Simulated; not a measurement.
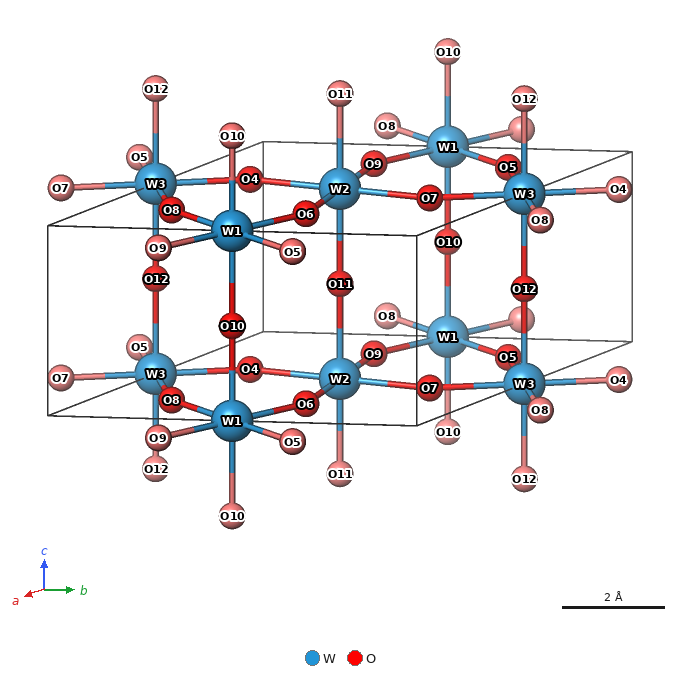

Fig. 1: The input geometry of run 1 (ball-and-stick view of the cell of the calculation, seen at an oblique angle; neighbours outside the cell are drawn fainter; atoms are numbered from 1 in the order of the input). Near neighbours in the crystal (not all of them lie inside the picture): W has 6 O at 1.89 to 1.95 Å; O has 2 W at 1.89 to 1.95 Å.

**Two runs on WO₃**

System: WO₃ (12 atoms in the cell).
Method of run 1: Kohn-Sham DFT of a periodic cell, revPBE with D4, built-in PAW, no spin polarisation.

The structure derives from an entry of the Crystallography Open Database. Text and figures count atoms from 1; the logs count them from 0 in places.

Input file, run 1:
```yaml
crystal:
  lattice:
    - [7.298, 0.0, 0.0]
    - [-3.649, 6.3202533968, 0.0]
    - [0.0, 0.0, 3.899]
  atoms:
    - { symbol: W, position: [0.0, 0.5, 0.0] }
    - { symbol: W, position: [0.5, 0.5, 0.0] }
    - { symbol: W, position: [0.5, 0.0, 0.0] }
    - { symbol: O, position: [0.424, 0.212, 0.0] }
    - { symbol: O, position: [0.212, 0.788, 0.0] }
    - { symbol: O, position: [0.788, 0.576, 0.0] }
    - { symbol: O, position: [0.576, 0.788, 0.0] }
    - { symbol: O, position: [0.788, 0.212, 0.0] }
    - { symbol: O, position: [0.212, 0.424, 0.0] }
    - { symbol: O, position: [0.0, 0.5, 0.5] }
    - { symbol: O, position: [0.5, 0.5, 0.5] }
    - { symbol: O, position: [0.5, 0.0, 0.5] }
hamiltonian:
  xc: revpbe
  pseudopotentials: { kind: paw }
  dispersion: d4
kpoints:
  mp_grid: { grid: [4, 4, 7] }
scf:
  occupations: { method: fermi_dirac, width: 0.05 }
output:
  forces: true
  stress: true
  eigenvalues: true
relax:
  f_tol: 0.01
  max_steps: 40
  cell: { stress_tol: 0.05 }
```

Command:
```bash
dft run input.yaml --threads 4 --pin off --max-ram 11264MiB --backend cpu --events-out ev --progress --plain --runs-dir out
```

Hardware: 4 threads of Intel Xeon @ 2.50GHz (Skylake/Cascade Lake), 189 GiB of memory available, shared host.

Output, shortened to warnings, some set-up lines, iterations and results (run 1):
```
Basis set: ecut = 420 eV, 3493 PW (Γ), exchange–correlation on 100×100×54 points (8 copies of the dense FFT grid, shifted against one another)
Symmetry: 24 space group operations
k-points: 16 of 112
Initial density: superposition of atomic densities (neutral atoms: chi_scale 0, normalization atom), corrected by the library's trained network
[...]
SCF iter   1: F=—  HF=-36307.430405 eV  |F-HF|=—  |Δ(HF+E_count)|=         —  Δρ=3.77e-3  dr2=1.22e-2  ethr=1.77e-3  ⟨swp⟩=5.9  Hψ=3727  notcnv=0  defer=6
SCF iter   2: F=—  HF=-36307.431052 eV  |F-HF|=—  |Δ(HF+E_count)|=   6.47e-4  Δρ=2.04e-3  dr2=2.88e-3  ethr=1.27e-5  ⟨swp⟩=2.1  Hψ=1657  notcnv=0  defer=38
SCF iter   3: F=—  HF=-36307.431672 eV  |F-HF|=—  |Δ(HF+E_count)|=   6.20e-4  Δρ=9.89e-4  dr2=1.03e-3  ethr=3.00e-6  ⟨swp⟩=2.0  Hψ=1342  notcnv=0  defer=38
SCF iter   4: F=—  HF=-36307.431830 eV  |F-HF|=—  |Δ(HF+E_count)|=   1.58e-4  Δρ=1.61e-4  dr2=5.69e-5  ethr=1.07e-6  ⟨swp⟩=2.0  Hψ=1276  notcnv=0  defer=38
SCF iter   5: F=—  HF=-36307.430771 eV  |F-HF|=—  |Δ(HF+E_count)|=   1.06e-3  Δρ=1.63e-4  dr2=3.81e-5  ethr=5.92e-8  ⟨swp⟩=2.0  Hψ=1515  notcnv=0  defer=38
[... 47 lines ...]
SCF iter   4: F=—  HF=-36307.703495 eV  |F-HF|=—  |Δ(HF+E_count)|=   2.35e-5  Δρ=2.63e-6  dr2=2.91e-9  ethr=3.02e-11  ⟨swp⟩=3.5  Hψ=1998  notcnv=0
SCF iter   5: F=—  HF=-36307.703495 eV  |F-HF|=—  |Δ(HF+E_count)|=   6.91e-7  Δρ=9.91e-7  dr2=8.28e-10  ethr=3.03e-12  ⟨swp⟩=3.0  Hψ=1799  notcnv=0
SCF iter   6: F=-36307.703495 eV  HF=-36307.703495 eV  |F-HF|=1.68e-9  |Δ(HF+E_count)|=   1.10e-8  Δρ=3.52e-7  dr2=9.20e-11  ethr=1.00e-12  ⟨swp⟩=5.6  Hψ=4364  notcnv=0
SCF 7 converged in 6 iterations: F = -36307.703495 eV  dr2 = 9.20e-11
relax step   7: F+E_penalty+E_count = -36307.70349534 eV  Δ(F+E_penalty+E_count) = -2.675e-4 eV  max|allowed force component| = 1.476e-4 eV/Å  Δτ_max = 0.0000 Å  P = +0.006 …
basis re-selected at this cell: Δ(F+E_penalty+E_count) = -2.675e-4 eV, ΔP = +0.000 GPa vs the last step (what re-selecting the basis moved, of the pressure what is left beyond the Pulay correction that the steps carried, after the strain that the cell walked since its last selection, with what the …
SCF converged after 6 iterations
Free energy (F): -36307.703495 eV
Harris-Foulkes:  -36307.703495 eV  (|F-HF|=1.68e-9)
Internal energy: -36307.703403 eV  (E = F + TS)
E sigma→0 (E₀):  -36307.703449 eV
Entropy (-TS):   -0.000092 eV (-0.008 meV/atom)
Fermi energy:    5.289325 eV
--- Per-component energies (eV) ---
  E_band       = -1159.500977
  E_kinetic    = 2913.314341
  E_local      = -10203.767289  (includes V_loc(G=0)·N_el)
  E_nonlocal   = 414.907850
  E_hartree    = 3976.982238
  E_xc         = -1460.107749
  E_vxc        = -1552.858044  (∫ρ·V_xc dr)
  E_paw        = -27141.402038  (= ΣΔE_a)
  E_vpaw       = -685.084238  (= ΣTr[D̂ρ^β])
  E_aug_tail   = 0.021815  (compensation charges beyond the density's cutoff)
  E_ewald      = -4803.302371
  E_disp       = -4.173428  (pairwise vdW)
  E_core_change = -0.176772  (= ΣΔE_core)
  E_smearing   = -0.000092  (= −TS)
  E_closure    = 0.000000  (closes the sum)
  Σ components = -36307.703495   (vs F -36307.703495, Δ=0.00e0)
--- Forces (eV/Å), atoms counted from 1 ---
  atom   1  W      0.00000000    -0.00000000     0.00000000
  atom   2  W      0.00000000    -0.00000000     0.00000000
  atom   3  W     -0.00000000     0.00000000     0.00000000
  atom   4  O      0.00012780     0.00007378     0.00000000
  atom   5  O      0.00012780    -0.00007378     0.00000000
  atom   6  O      0.00000000    -0.00014757     0.00000000
  atom   7  O     -0.00012780    -0.00007378     0.00000000
  atom   8  O     -0.00012780     0.00007378     0.00000000
  atom   9  O     -0.00000000     0.00014757     0.00000000
  atom  10  O     -0.00000000    -0.00000000     0.00000000
  atom  11  O     -0.00000000    -0.00000000     0.00000000
  atom  12  O      0.00000000     0.00000000     0.00000000
  max |Σ_I F_I| component: 1.44e-18 eV/Å
--- Stress (GPa, compression-positive) ---
        0.013191      -0.000000       0.000000
        0.000000       0.013191       0.000000
        0.000000       0.000000      -0.009082
  P = ⅓ Tr σ = 0.0058 GPa (0.058 kbar)
[...]
```

Run 2 used a changed input.

The two runs side by side:

```csv
quantity,run 1,run 2
outcome,converged,converged
free energy per atom (eV),−3025.6420,−3025.5624
gap on the mesh (eV),0.74,0.73
pressure (GPa),0.01,0.00
volume per atom (Å³),15.13,15.21
largest force (eV/Å),0.000,0.000
SCF iterations,43,46
irreducible k-points,16,16
wall time (shared host),1.8 min,1.8 min
```

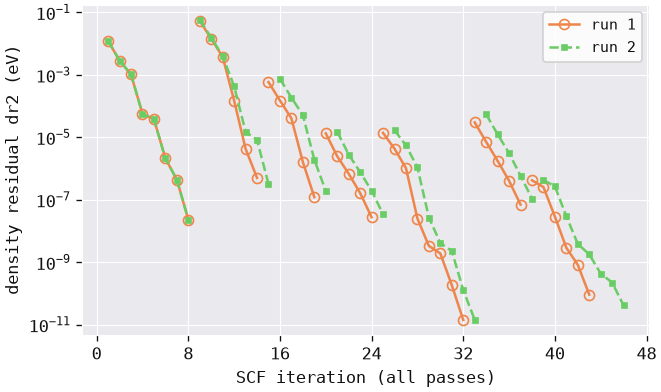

Fig. 2: Convergence of the two runs: density residual dr2 against the SCF iteration. A break in a curve parts two SCF passes. Run 1 takes 43 iterations in all, and run 2 takes 46.

Which change of the input explains these differences?

The change (lines with − go, lines with + come):
```diff
-  dispersion: d4
+  dispersion: d3bj
```

The total energies belong to different models, so their difference says nothing on which is more stable or more accurate. The volume per atom goes from 15.13 to 15.21 Å³. The SCF takes 46 iterations over all geometry steps against 43.

Output, shortened to warnings, some set-up lines, iterations and results (run 2):
```
Basis set: ecut = 420 eV, 3493 PW (Γ), exchange–correlation on 100×100×54 points (8 copies of the dense FFT grid, shifted against one another)
Symmetry: 24 space group operations
k-points: 16 of 112
Initial density: superposition of atomic densities (neutral atoms: chi_scale 0, normalization atom), corrected by the library's trained network
[...]
SCF iter   1: F=—  HF=-36306.472902 eV  |F-HF|=—  |Δ(HF+E_count)|=         —  Δρ=3.77e-3  dr2=1.22e-2  ethr=1.77e-3  ⟨swp⟩=5.9  Hψ=3727  notcnv=0  defer=6
SCF iter   2: F=—  HF=-36306.473548 eV  |F-HF|=—  |Δ(HF+E_count)|=   6.47e-4  Δρ=2.04e-3  dr2=2.88e-3  ethr=1.27e-5  ⟨swp⟩=2.1  Hψ=1657  notcnv=0  defer=38
SCF iter   3: F=—  HF=-36306.474168 eV  |F-HF|=—  |Δ(HF+E_count)|=   6.20e-4  Δρ=9.89e-4  dr2=1.03e-3  ethr=3.00e-6  ⟨swp⟩=2.0  Hψ=1342  notcnv=0  defer=38
SCF iter   4: F=—  HF=-36306.474327 eV  |F-HF|=—  |Δ(HF+E_count)|=   1.58e-4  Δρ=1.61e-4  dr2=5.69e-5  ethr=1.07e-6  ⟨swp⟩=2.0  Hψ=1276  notcnv=0  defer=38
SCF iter   5: F=—  HF=-36306.473268 eV  |F-HF|=—  |Δ(HF+E_count)|=   1.06e-3  Δρ=1.63e-4  dr2=3.81e-5  ethr=5.92e-8  ⟨swp⟩=2.0  Hψ=1515  notcnv=0  defer=38
[... 50 lines ...]
SCF iter   6: F=—  HF=-36306.748256 eV  |F-HF|=—  |Δ(HF+E_count)|=  3.27e-10  Δρ=8.05e-7  dr2=4.35e-10  ethr=1.86e-12  ⟨swp⟩=1.5  Hψ=975  notcnv=0
SCF iter   7: F=—  HF=-36306.748256 eV  |F-HF|=—  |Δ(HF+E_count)|=  6.55e-11  Δρ=5.88e-7  dr2=2.23e-10  ethr=1.00e-12  ⟨swp⟩=5.8  Hψ=3266  notcnv=0
SCF iter   8: F=-36306.748256 eV  HF=-36306.748256 eV  |F-HF|=0.00e0  |Δ(HF+E_count)|=  2.91e-11  Δρ=2.54e-7  dr2=4.15e-11  ethr=1.00e-12  ⟨swp⟩=4.2  Hψ=2928  notcnv=0
SCF 7 converged in 8 iterations: F = -36306.748256 eV  dr2 = 4.15e-11
relax step   7: F+E_penalty+E_count = -36306.74825631 eV  Δ(F+E_penalty+E_count) = -2.183e-4 eV  max|allowed force component| = 2.031e-4 eV/Å  Δτ_max = 0.0000 Å  P = +0.004 …
basis re-selected at this cell: Δ(F+E_penalty+E_count) = -2.183e-4 eV, ΔP = +0.001 GPa vs the last step (what re-selecting the basis moved, of the pressure what is left beyond the Pulay correction that the steps carried, after the strain that the cell walked since its last selection, with what the …
dispersion: the relaxed geometry stands within reach of a switch of an atom's C6, across which e_disp changes (each atom's share, over what another start of this relaxation can change, counted as every distance, since the cell relaxes too: site 0 (W), some 0.15 eV, crossed with farther neighbours; …
SCF converged after 8 iterations
Free energy (F): -36306.748256 eV
Harris-Foulkes:  -36306.748256 eV  (|F-HF|=0.00e0)
Internal energy: -36306.748156 eV  (E = F + TS)
E sigma→0 (E₀):  -36306.748206 eV
Entropy (-TS):   -0.000100 eV (-0.008 meV/atom)
Fermi energy:    5.223143 eV
--- Per-component energies (eV) ---
  E_band       = -1164.873721
  E_kinetic    = 2911.322610
  E_local      = -10206.742302  (includes V_loc(G=0)·N_el)
  E_nonlocal   = 414.733924
  E_hartree    = 3976.369556
  E_xc         = -1459.613535
  E_vxc        = -1552.192287  (∫ρ·V_xc dr)
  E_paw        = -27141.110652  (= ΣΔE_a)
  E_vpaw       = -684.756622  (= ΣTr[D̂ρ^β])
  E_aug_tail   = 0.021822  (compensation charges beyond the density's cutoff)
  E_ewald      = -4798.355761
  E_disp       = -3.197046  (pairwise vdW)
  E_core_change = -0.176772  (= ΣΔE_core)
  E_smearing   = -0.000100  (= −TS)
  E_closure    = 0.000000  (closes the sum)
  Σ components = -36306.748256   (vs F -36306.748256, Δ=0.00e0)
--- Forces (eV/Å), atoms counted from 1 ---
  atom   1  W      0.00000000     0.00000000     0.00000000
  atom   2  W      0.00000000    -0.00000000    -0.00000000
  atom   3  W      0.00000000    -0.00000000    -0.00000000
  atom   4  O     -0.00017592    -0.00010157     0.00000000
  atom   5  O     -0.00017592     0.00010157    -0.00000000
[...]
```

For both runs: Points of doubt noted for this run: forces on files of another functional. Spin–orbit coupling is left out, which matters for W.
